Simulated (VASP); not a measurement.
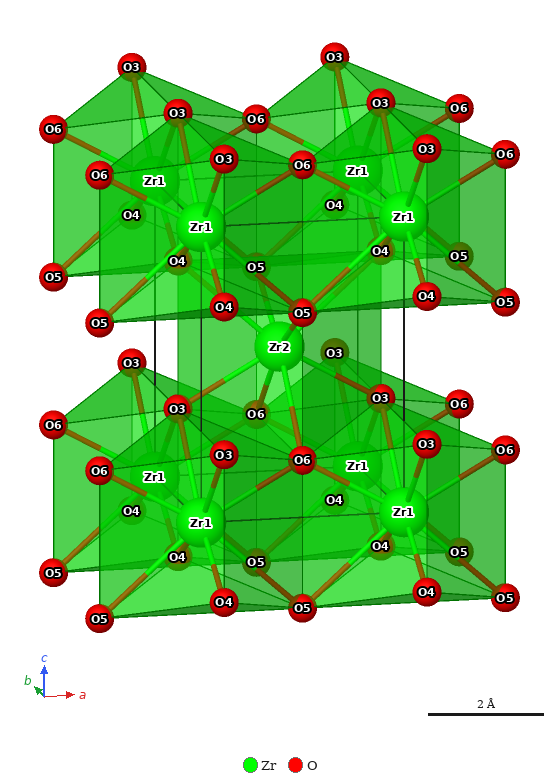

Figure 1. The structure as given in the input (polyhedral view of the cell of the calculation, seen slightly off an axis; polyhedra are completed across the faces of the cell; atoms are numbered from 1 in the order of the input). An atom can appear more than once, as a periodic image.

## What a change does: single-point calculation on ZrO$_{2}$

System: ZrO$_{2}$ (6 atoms in the cell).
Method of run 1: Kohn-Sham DFT of a periodic cell, PBE, VASP PAW PBE potentials, recommended, no spin polarisation (VASP 6.6.1).

The structure derives from a Materials Project entry. 

INCAR, run 1:
```
SYSTEM = ZrO2
  PREC = Accurate
  ENCUT = 520
  EDIFF = 1E-6
  ISMEAR = 0
  SIGMA = 0.02
  LREAL = .FALSE.
  LASPH = .TRUE.
  NELM = 100
  ALGO = Normal
  ISIF = 2
  LWAVE = .FALSE.
  LCHARG = .FALSE.
  GGA = PE
  NBANDS = 33
```

KPOINTS, run 1:
```
Automatic mesh
0
G
  6 6 4
  0 0 0
```

POSCAR, run 1:
```
ZrO2
1.0
    3.6210004933      0.0000000000      0.0000000000
    0.0000000000      3.6210004933      0.0000000000
    0.0000000000      0.0000000000      5.2824378682
Zr O
2 4
Direct
    0.0000000000      0.0000000000      0.0000000000
    0.5000000000      0.5000000000      0.5000000000
    0.0000000000      0.5000000000      0.3071893859
    0.0000000000      0.5000000000      0.8071893859
    0.5000000000      0.0000000000      0.6928106141
    0.5000000000      0.0000000000      0.1928106141
```

Command:
```bash
cat potpaw_PBE.64/Zr_sv/POTCAR potpaw_PBE.64/O/POTCAR > POTCAR
mpirun -np 1 vasp_std > vasp.out
```

Hardware: 1 thread of Intel Xeon (Granite Rapids), 192 GiB of memory available, shared host.

OSZICAR and lines of OUTCAR (run 1):
```
N       E                     dE             d eps       ncg     rms          rms(c)
DAV:   1     0.424932396111E+03    0.42493E+03   -0.27343E+04  1980   0.149E+03
DAV:   2    -0.403701675137E+02   -0.46530E+03   -0.44451E+03  2575   0.405E+02
DAV:   3    -0.682267079632E+02   -0.27857E+02   -0.27702E+02  2918   0.929E+01
DAV:   4    -0.695620656048E+02   -0.13354E+01   -0.13337E+01  2874   0.161E+01
DAV:   5    -0.695876946887E+02   -0.25629E-01   -0.25628E-01  2641   0.211E+00    0.355E+01
DAV:   6    -0.573281234559E+02    0.12260E+02   -0.50519E+01  2435   0.459E+01    0.128E+01
DAV:   7    -0.573832177911E+02   -0.55094E-01   -0.39079E+00  2835   0.106E+01    0.937E+00
DAV:   8    -0.573669755142E+02    0.16242E-01   -0.71830E-01  2296   0.579E+00    0.252E+00
DAV:   9    -0.573391353368E+02    0.27840E-01   -0.16865E-01  2526   0.230E+00    0.724E-01
DAV:  10    -0.573420852039E+02   -0.29499E-02   -0.21326E-02  2322   0.124E+00    0.666E-01
DAV:  11    -0.573411621232E+02    0.92308E-03   -0.41680E-03  2410   0.550E-01    0.626E-02
DAV:  12    -0.573411791854E+02   -0.17062E-04   -0.26761E-04  2623   0.104E-01    0.338E-02
DAV:  13    -0.573411870534E+02   -0.78680E-05   -0.14859E-05  2373   0.268E-02    0.999E-03
DAV:  14    -0.573411880271E+02   -0.97374E-06   -0.22357E-06  1913   0.107E-02
   1 F= -.57341188E+02 E0= -.57341188E+02  d E =-.428983E-43
[... from OUTCAR:]
  free energy    TOTEN  =       -57.34118803 eV
  energy without entropy =      -57.34118803  energy(sigma->0) =      -57.34118803
 E-fermi :   6.2105     XC(G=0): -11.5023     alpha+bet :-15.0400
  free  energy   TOTEN  =       -57.3411880271 eV
  energy  without entropy=      -57.3411880271  energy(sigma->0) =      -57.34118803
```

For run 2 the input was changed thus:
```diff
+  ALGO = Fast
+  EDIFF = 1E-7
+  LCHARG = .TRUE.
+  LELF = .TRUE.
+  LVHAR = .TRUE.
-  EDIFF = 1E-6
-  ALGO = Normal
-  LCHARG = .FALSE.
-Automatic mesh
+k-points
-    0.0000000000      0.0000000000      5.2824378682
+    0.1584731360      0.0000000000      5.2824378682
-    0.0000000000      0.0000000000      0.0000000000
-    0.5000000000      0.5000000000      0.5000000000
-    0.0000000000      0.5000000000      0.3071893859
-    0.0000000000      0.5000000000      0.8071893859
-    0.5000000000      0.0000000000      0.6928106141
-    0.5000000000      0.0000000000      0.1928106141
+    0.0124938167      0.0000000000      0.0003886851
+    0.4875061833      0.5000000000      0.4996113149
+   -0.0011685112      0.5000000000      0.3072900146
+    0.0026123557      0.5000000000      0.8079974106
+    0.4973876443      0.0000000000      0.6920025894
+    0.5011685112      0.0000000000      0.1927099854
```

How does run 2 compare with run 1?

With the same functional and potentials, run 2 lies 0.39 meV per atom higher (other lines of the input change too). The pressure goes from 0.33 to 0.69 GPa. The SCF takes 25 iterations against 14. The irreducible k-points go from 30 to 56. The plane waves at Γ go from 1900.0 to 1896.0. On the same kind of shared host run 2 took about 3.7 times as long.

OSZICAR and lines of OUTCAR (run 2):
```
N       E                     dE             d eps       ncg     rms          rms(c)
DAV:   1     0.424532877209E+03    0.42453E+03   -0.27283E+04  3696   0.149E+03
DAV:   2    -0.404422541284E+02   -0.46498E+03   -0.44511E+03  4830   0.406E+02
DAV:   3    -0.681509528244E+02   -0.27709E+02   -0.27548E+02  5430   0.930E+01
DAV:   4    -0.695396509584E+02   -0.13887E+01   -0.13870E+01  5384   0.163E+01
DAV:   5    -0.695694326160E+02   -0.29782E-01   -0.29780E-01  4942   0.222E+00    0.357E+01
RMM:   6    -0.570742023902E+02    0.12495E+02   -0.44292E+01  3828   0.301E+01    0.151E+01
RMM:   7    -0.572838996286E+02   -0.20970E+00   -0.51222E+00  5476   0.880E+00    0.768E+00
[...]
RMM:  17    -0.573388153492E+02   -0.39963E-04   -0.39327E-04  6950   0.706E-02    0.450E-02
RMM:  18    -0.573388297961E+02   -0.14447E-04   -0.17282E-04  6787   0.531E-02    0.211E-02
RMM:  19    -0.573388382912E+02   -0.84951E-05   -0.10300E-04  7049   0.319E-02    0.105E-02
RMM:  20    -0.573388410862E+02   -0.27951E-05   -0.27553E-05  7000   0.190E-02    0.218E-03
RMM:  21    -0.573388425598E+02   -0.14736E-05   -0.13162E-05  6616   0.119E-02    0.358E-03
RMM:  22    -0.573388431108E+02   -0.55103E-06   -0.47980E-06  5998   0.804E-03    0.159E-03
RMM:  23    -0.573388433639E+02   -0.25309E-06   -0.22258E-06  5298   0.550E-03    0.136E-03
RMM:  24    -0.573388434738E+02   -0.10989E-06   -0.10451E-06  4880   0.424E-03    0.111E-03
RMM:  25    -0.573388435235E+02   -0.49711E-07   -0.38372E-07  4310   0.345E-03
   1 F= -.57338844E+02 E0= -.57338844E+02  d E =-.147677E-58
[... from OUTCAR:]
  free energy    TOTEN  =       -57.33884352 eV
  energy without entropy =      -57.33884352  energy(sigma->0) =      -57.33884352
 E-fermi :   6.2385     XC(G=0): -11.5003     alpha+bet :-15.0400
  free  energy   TOTEN  =       -57.3388435235 eV
  energy  without entropy=      -57.3388435235  energy(sigma->0) =      -57.33884352
```

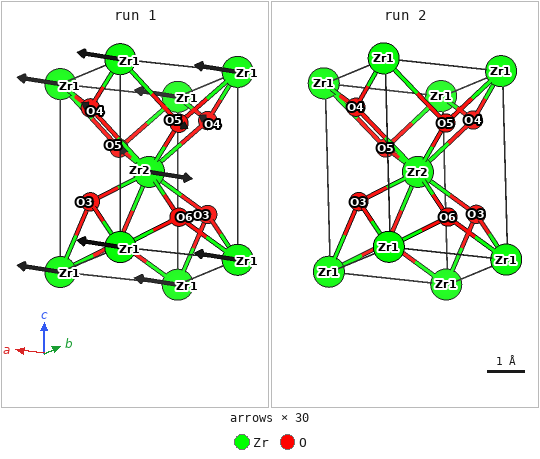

Figure 2. The two input geometries at one scale (ball-and-stick view of the cell of the calculation, seen at an oblique angle). The black arrows on the first give the shifts of the atoms relative to the cell, with their mean removed, magnified 30 times. The largest moves relative to the cell, 0.045 Å, are those of Zr1 and Zr2. By element the largest moves are Zr 0.045 Å, O 0.010 Å. (The mean shift of all atoms is removed.) The drawn cell changes at constant volume: a = b stay at 3.621 Å, c 5.282 → 5.285 Å (0.0 %), β 90.0° → 88.3°. Among the contacts that change: Zr1–O5 2.431 → 2.513 Å, Zr1–O6 2.077 → 2.067 Å.

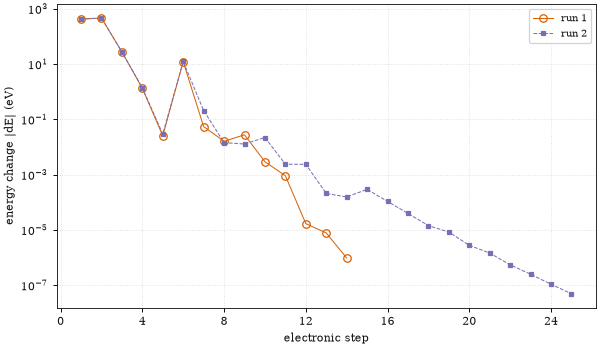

Figure 3. Convergence of the two runs: energy change |dE| against the electronic step. Run 1 takes 14 steps in all, and run 2 takes 25.

The two runs side by side:

| quantity | run 1 | run 2 |
| --- | --- | --- |
| outcome | converged | converged |
| free energy per atom (eV) | −9.5569 | −9.5565 |
| gap on the mesh (eV) | 4.05 | 4.06 |
| pressure (GPa) | 0.33 | 0.69 |
| largest force (eV/Å) | 0.020 | 0.021 |
| SCF iterations | 14 | 25 |
| irreducible k-points | 30 | 56 |
| plane waves at Γ | 1900 | 1896 |

Time and hardware: of two timed runs behind this (PBE single point; inputs of 6 atoms), the shorter took 28 s of wall time and the longer 1.8 min, on one MPI rank of Intel Xeon 6975P-C (Granite Rapids). The machines were shared with other jobs, which can slow a run.
